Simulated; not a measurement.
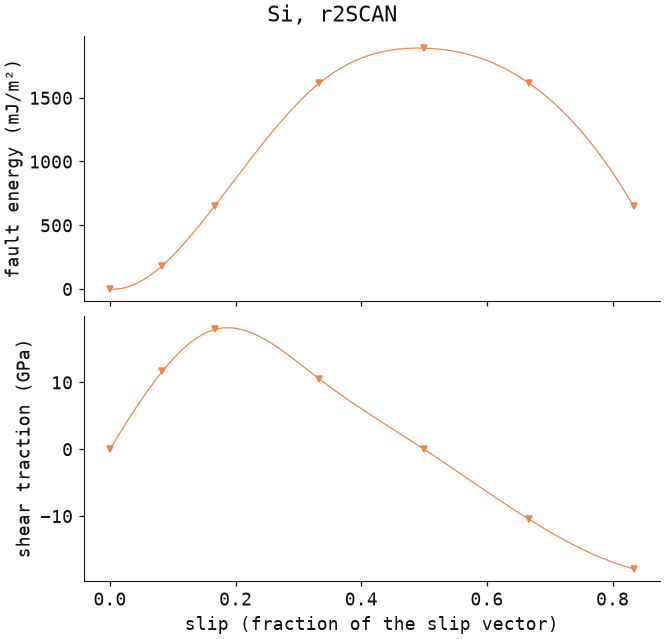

Figure. Fault energy and shear traction against slip for Si, space group I4_1/amd (No. 141).

The points at slip 0.6667 and 0.8333 follow from computed ones by symmetry.

The highest fault energy among the points, a lower bound to the barrier to rigid slip along this vector, is 1890 mJ/m² at slip 0.5; no local minimum, hence no metastable fault, shows among the points. The shear traction goes from 0.00 GPa at slip 0.0000 to −17.90 GPa at 0.8333, not monotonically, with a high of 17.90 GPa at 0.1667.

How it was computed, with an electronic-structure code: rigid slide of a crystal across a plane by tilting cell vector c, one fault a cell, unrelaxed, by plane-wave density functional theory with PAW datasets, free energies less that of the undisturbed cell; scalar-relativistic. Level: r2SCAN, no spin polarisation.

wave cutoff 500 eV; k mesh 24×17×5; occupations Gaussian; smearing width 0.15 eV; k shift (0, 0, 0) (mesh steps); start relaxed; height of the cut 0 (fraction of cell vector c); slip vector (1, -1) (multiples of cell vectors a and b).

The given structure:
```yaml
crystal:
  lattice:
    - [0.00000, 0.00000, -2.64474]
    - [-2.40120, -2.40120, -1.32237]
    - [-9.60480, 9.60480, 0.00000]
  atoms:
    - { symbol: Si, position: [0.50000, 0.50000, 0.06250] }
    - { symbol: Si, position: [0.00000, 0.50000, 0.81250] }
    - { symbol: Si, position: [0.50000, 0.50000, 0.56250] }
    - { symbol: Si, position: [0.00000, 0.50000, 0.31250] }
    - { symbol: Si, position: [0.00000, 0.00000, 0.18750] }
    - { symbol: Si, position: [0.50000, 0.00000, 0.93750] }
    - { symbol: Si, position: [0.00000, 0.00000, 0.68750] }
    - { symbol: Si, position: [0.50000, 0.00000, 0.43750] }
```

Time and hardware: 5 of the runs behind this (r2SCAN single point; inputs of 8 atoms) took 81 s to 2.6 min of wall time each (median 2.1 min), on 2 threads of Intel Xeon Platinum 8488C (Sapphire Rapids). Launch command: `dft run input.yaml --threads 2 --pin off --max-ram 5120MiB --backend cpu --events-out ev --progress --plain --runs-dir out`. The hosts were shared, so the times are rough. The program was a development build.
